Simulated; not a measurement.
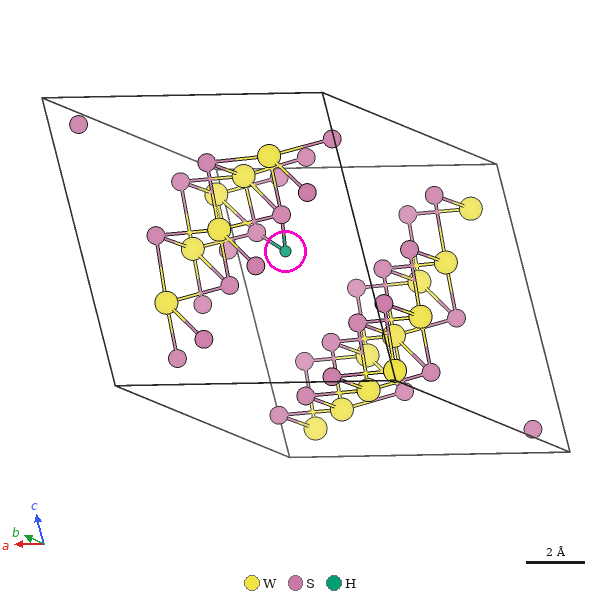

Structure drawing (ball-and-stick), viewed from a general direction. The lines enclose the supercell; boundary atoms appear with their images. The host is WS₂, in a cell of 48 sites, and the cell carries a charge of -1. A ring marks the defect's site.

**Identify the point defect.**

An interstitial hydrogen atom. It is bonded to two S in a bent arrangement at about 1.9 Å. Some metal-metal contacts may not be counted.

The atoms were relaxed in the host's cell with DFT PBE, scalar-relativistic, plane waves, PAW.

Time and hardware: the PBE relaxation behind this (49 atoms in its input) took 28 s on 4 threads of Intel Xeon 6975P-C (Granite Rapids), with a peak memory of 1.2 GiB. The machine was shared, and the program was a development build.
